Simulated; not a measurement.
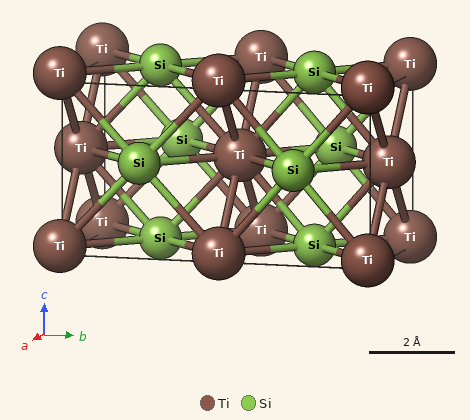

*The structure (ball-and-stick view of the cell of the calculation, seen slightly off an axis). An atom can appear more than once, as a periodic image.*

**TiSi: single-point calculation**

System: TiSi (Cmmm, 8 atoms in the cell).
Method: DFT PBEsol, scalar-relativistic, plane waves, PAW, no spin polarisation.

The structure derives from an entry of the Crystallography Open Database. It belongs to a series of runs on one base structure; here: mode 12 (228.4 1/cm) frozen in, largest displacement -0.060 A. Figures and captions count atoms from 1; the log counts them from 0 in places.

## What the program printed
```
Engine: dft, aarch64-unknown-linux-gnu
Pseudopotentials: kind: paw
Pseudopotential: Ti, paw, valence charge 12, recommended cutoff 420 eV (normal), Ti.paw
Pseudopotential: Si, paw, valence charge 4, recommended cutoff 420 eV (normal), Si.paw
Functional definition: PBEsol
  exchange = pbesol_x
  correlation = pbesol_c
Crystal: 8 atoms, lattice volume = 113.055 Å³
Basis set: ecut = 420 eV, 2177 PW (Γ), exchange–correlation on 50×108×60 points (8 copies of the dense FFT grid, shifted against one another)
Bands: 40, of which v1, the nominal top of the filled ones, is band 32 counted from 1 (31 counted from 0)
Symmetry: 16 space group operations
Space group: Cmmm (ITA 65), of the structure as read, at distance tolerance 4.8e-5 Å
k-points: 168 of 720
Non-local potential: Ti, projectors of the file, l = 0: 3, l = 1: 2, l = 2: 3, l = 3: 1
Non-local potential: Si, projectors of the file, l = 0: 2, l = 1: 2, l = 2: 2
PAW form: soft (Blöchl's): semilocal exchange-correlation on the pseudo side does not see the compensation charge
PAW frozen core: Ti, regenerated for the run's functional, and the local potential with it (the file was generated under x = pbe(κ = 0.804, μ = 0.2195149727645171), c = pbe(β = 0.06672455060314922))
PAW frozen core: Si, regenerated for the run's functional, and the local potential with it (the file was generated under x = pbe(κ = 0.804, μ = 0.2195149727645171), c = pbe(β = 0.06672455060314922))
PAW one-centre angular grid: Ti, 590 points (default); XC on 64 Gauss nodes
PAW one-centre angular grid: Si, 110 points (default); XC on 64 Gauss nodes
Initial density: superposition of atomic densities (neutral atoms: chi_scale 0, normalization atom), corrected by the library's trained network
Initial wavefunctions: pseudopotential atomic-orbital guess
Functional: x = pbesol(κ = 0.804, μ = 0.12345679012345678), c = pbesol(β = 0.046)
SCF iter   1: F=—  HF=-12386.506638 eV  |F-HF|=—  |Δ(HF+E_count)|=         —  Δρ=6.46e-3  dr2=3.25e-2  ethr=1.77e-3  ⟨swp⟩=5.9  Hψ=27569  notcnv=0
preconditioner: auto → Kerker (q_TF=auto, 2.481 Å⁻¹)  [metal: Δε(μ)=0.002 eV  Ē_g=5.345 eV  σ=0.150 eV  W_gap=0.01  n_scr=36 (ndim 8)  ℏωp=19.8 eV  f_vac=0.000  D(μ)=4.35/eV (n_scr^D=38)]
SCF iter   2: F=—  HF=-12386.497550 eV  |F-HF|=—  |Δ(HF+E_count)|=   9.09e-3  Δρ=2.85e-3  dr2=7.17e-3  ethr=5.07e-5  ⟨swp⟩=2.8  Hψ=12938  notcnv=0  defer=48
SCF iter   3: F=—  HF=-12386.495875 eV  |F-HF|=—  |Δ(HF+E_count)|=   1.68e-3  Δρ=8.20e-4  dr2=9.14e-4  ethr=1.12e-5  ⟨swp⟩=2.8  Hψ=11154  notcnv=0  defer=48
SCF iter   4: F=—  HF=-12386.495673 eV  |F-HF|=—  |Δ(HF+E_count)|=   2.01e-4  Δρ=7.33e-5  dr2=9.13e-6  ethr=1.43e-6  ⟨swp⟩=2.1  Hψ=8665  notcnv=0  defer=48
SCF iter   5: F=—  HF=-12386.495819 eV  |F-HF|=—  |Δ(HF+E_count)|=   1.46e-4  Δρ=1.98e-5  dr2=5.25e-7  ethr=1.43e-8  ⟨swp⟩=2.1  Hψ=9233  notcnv=0  defer=50
SCF iter   6: F=-12386.495819 eV  HF=-12386.495819 eV  |F-HF|=1.68e-8  |Δ(HF+E_count)|=   3.13e-8  Δρ=3.17e-6  dr2=2.44e-8  ethr=1.56e-10  ⟨swp⟩=12.0  Hψ=41484  notcnv=0
SCF 1 converged in 6 iterations: F = -12386.495819 eV  dr2 = 2.44e-8
  greatest PAW one-centre occupation: 0.999 electrons in one spin orbital (limit 2), on the Ti atom at site 3 (counted from 0), in its partial waves of l = 0
SCF converged after 6 iterations
Free energy (F): -12386.495819 eV
Harris-Foulkes:  -12386.495819 eV  (|F-HF|=1.68e-8)
Internal energy: -12386.446425 eV  (E = F + TS)
E sigma→0 (E₀):  -12386.471122 eV
Entropy (-TS):   -0.049395 eV (-6.174 meV/atom)
Fermi energy:    13.843091 eV
--- Per-component energies (eV) ---
  E_band       = -480.061479
  E_kinetic    = 1273.037063
  E_local      = -3790.856997  (includes V_loc(G=0)·N_el)
  E_nonlocal   = 141.384815
  E_hartree    = 1640.178432
  E_xc         = -616.667769
  E_vxc        = -688.112175  (∫ρ·V_xc dr)
  E_paw        = -6088.002693  (= ΣΔE_a)
  E_vpaw       = -695.871337  (= ΣTr[D̂ρ^β])
  E_aug_tail   = 0.000519  (compensation charges beyond the density's cutoff)
  E_ewald      = -4946.203576
  E_core_change = 0.683780  (= ΣΔE_core)
  E_smearing   = -0.049395  (= −TS)
  E_closure    = -0.000000  (closes the sum)
  Σ components = -12386.495819   (vs F -12386.495819, Δ=0.00e0)
--- Forces (eV/Å), atoms counted from 1 ---
  atom   1  Ti     0.00000000    -0.53761832     0.00000000
  atom   2  Ti     0.00000000    -0.53761832     0.00000000
  atom   3  Ti     0.00000000     0.53761832     0.00000000
  atom   4  Ti     0.00000000     0.53761832     0.00000000
  atom   5  Si     0.00000000    -0.00000000     0.00000000
  atom   6  Si    -0.00000000     0.00000000     0.00000000
  atom   7  Si     0.00000000     0.00000000     0.00000000
  atom   8  Si     0.00000000    -0.00000000     0.00000000
  max |Σ_I F_I| component: 1.11e-16 eV/Å
--- Stress (GPa, compression-positive) ---
        0.471265       0.000000       0.000000
       -0.000000       0.054664       0.000000
        0.000000       0.000000       0.515439
  P = ⅓ Tr σ = 0.3471 GPa (3.471 kbar)
--- Band table (eV; the first three rows and the last of 168) ---
  k-point 0: bands = ["-42.5423", "-42.5400", "-42.3769", "-42.3753", "-19.1403", "-19.1348", "-19.1258", "-19.0746", "-19.0623", "-19.0579", "-18.9455", "-18.9149", "-18.6124", "-18.6104", "-18.4958", "-18.4939", "1.8714", "3.2563", "7.2023", "8.0048", "8.8453", "9.8531", "10.0969", "10.2778", "10.9362", "11.2732", "12.0015", "12.2227", "12.4799", "12.5935", "12.8734", "12.9039", "13.4293", "14.3932", "14.5582", "15.5564", "15.6084", "16.0470", "16.2508", "16.3716"]
  k-point 1: bands = ["-42.5383", "-42.5360", "-42.3810", "-42.3793", "-19.1260", "-19.1213", "-19.1205", "-19.0706", "-19.0517", "-19.0473", "-18.9498", "-18.9188", "-18.6238", "-18.6217", "-18.5132", "-18.5111", "1.9605", "3.3213", "7.3020", "7.6113", "8.3150", "9.8830", "10.1792", "10.3455", "11.3509", "11.6110", "11.9729", "12.2729", "12.6376", "12.7725", "12.8218", "12.9784", "13.4745", "14.3759", "14.4278", "15.5187", "15.5445", "15.9175", "16.1905", "16.3459"]
  k-point 2: bands = ["-42.5266", "-42.5244", "-42.3928", "-42.3911", "-19.1082", "-19.0842", "-19.0786", "-19.0592", "-19.0206", "-19.0164", "-18.9622", "-18.9300", "-18.6567", "-18.6544", "-18.5632", "-18.5605", "2.2253", "3.5164", "6.7563", "7.3687", "7.5928", "9.9394", "10.4783", "10.5470", "11.5655", "11.9060", "12.4170", "12.5314", "12.7539", "12.8386", "13.1992", "13.5427", "13.6073", "13.8998", "14.5343", "15.3623", "15.3632", "15.4235", "15.8622", "16.0325"]
  k-point 167: bands = ["-42.4558", "-42.4558", "-42.4550", "-42.4550", "-19.2064", "-19.2064", "-19.2034", "-19.2034", "-19.0131", "-19.0131", "-19.0006", "-19.0006", "-18.5050", "-18.5050", "-18.5041", "-18.5041", "5.8553", "5.8553", "6.0725", "6.0725", "7.8532", "7.8532", "8.0256", "8.0256", "11.0119", "11.0119", "11.0266", "11.0266", "12.7302", "12.7302", "12.8148", "12.8148", "15.5637", "15.5637", "15.6027", "15.6027", "15.9860", "15.9860", "16.0343", "16.0343"]
```

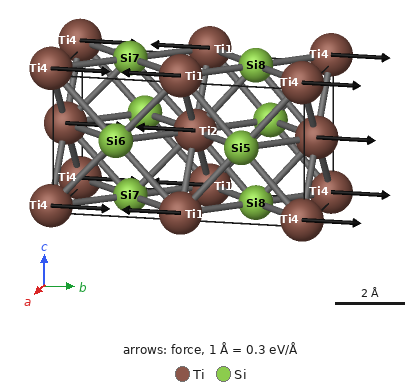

*Forces on the atoms as black arrows (ball-and-stick view of the cell of the calculation, seen slightly off an axis; atoms are numbered from 1 in the order of the input).*

The largest act on all 4 Ti atoms (0.54 eV/Å). The geometry is not a stationary point of this energy.

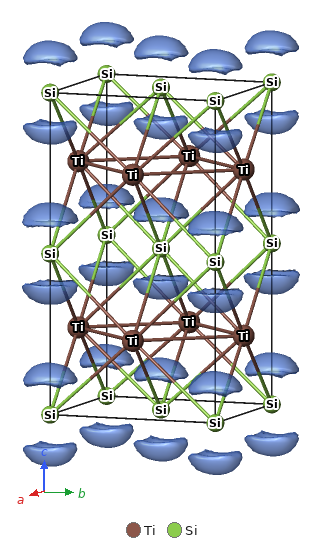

*Isosurface of the electron localisation function at 0.75 (blue), seen slightly off an axis. Only the valence region is drawn (cores and ρ < 0.01 e/Å³ removed). Sticks mark near contacts. The outline is the cell set on symmetry axes.*

Profiles from the grid: Ti–Si (2.57 Å): the ELF is about 0.35 at the midpoint. Ti–Ti (2.74 Å): the ELF is about 0.30 at the midpoint (no localised pair between them). The plotted fields are those of the smooth pseudo-waves, so they aren't physical inside the PAW spheres.

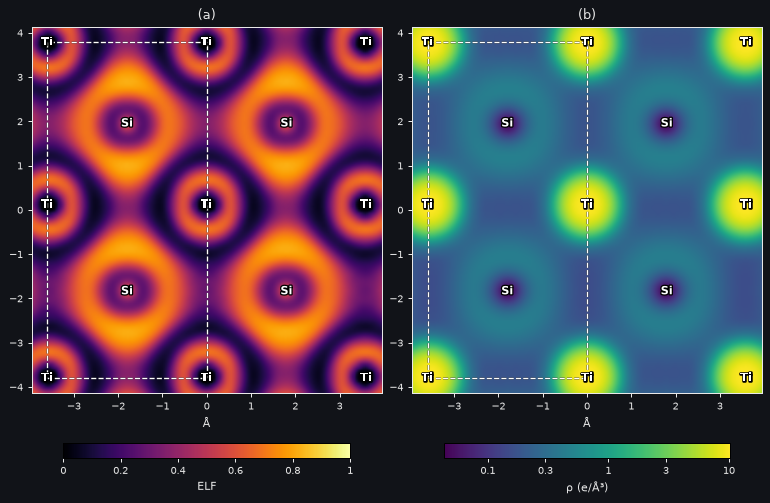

*(a) ELF; (b) valence electron density on the (010) plane of the conventional cell.*

The section cuts through Ti and Si sites. Ti–Si (2.57 Å): ρ at the midpoint is about 0.31 e/Å³; the ELF is about 0.35 at the midpoint. Ti–Si (2.66 Å): the density is about 0.28 e/Å³ at the midpoint; the ELF is about 0.40 at the midpoint. Away from the nuclei the density in this plane falls to 0.15 e/Å³ at its lowest. The strong features right at Ti lie inside the PAW spheres (semicore, d or f shells) and say nothing about bonding.

The run was set up as follows.

## The input
```yaml
crystal:
  lattice:
    - [3.600791691, 0.0, 0.0]
    - [0.0, 7.5785650265, 0.0]
    - [0.0, 0.0, 4.1428981957]
  atoms:
    - { symbol: Ti, position: [0.0, 0.5079170661, 0.05075] }
    - { symbol: Ti, position: [0.5, 0.5079170661, 0.55075] }
    - { symbol: Ti, position: [0.5, -0.0079170661, 0.55075] }
    - { symbol: Ti, position: [0.0, -0.0079170661, 0.05075] }
    - { symbol: Si, position: [0.0, 0.75, 0.55075] }
    - { symbol: Si, position: [0.0, 0.25, 0.55075] }
    - { symbol: Si, position: [0.5, 0.25, 0.05075] }
    - { symbol: Si, position: [0.5, 0.75, 0.05075] }
basis:
  ecutwfc: 420
kpoints:
  mp_grid: { grid: [12, 6, 10] }
hamiltonian:
  xc: pbesol
scf:
  occupations: { method: gaussian, width: 0.15 }
output:
  forces: true
  stress: true
  eigenvalues: true
  write_density: true
  write_potential: true
  elf: true
  volumetric_format: npy
```

Command:
```bash
dft run input.yaml --threads 2 --pin off --max-ram 5120MiB --backend cpu --events-out ev --progress --plain --runs-dir out
```

## Results in brief

| quantity | value |
| --- | --- |
| outcome | converged |
| space group (tolerance 0.01 Å) | Cmmm (65) |
| electrons treated | 64 |
| free energy | −12386.4958 eV |
| Fermi energy | 13.843 eV |
| gap on the k-point mesh | none (metallic) |
| pressure | 0.35 GPa |
| largest force (length of the vector) | 0.538 eV/Å |
| hardware | 2 threads of Arm Neoverse V2, 24 GiB of memory available, shared host |
| wall time | 24 s (CPU time 48 s) |
| peak memory | 0.75 GiB |
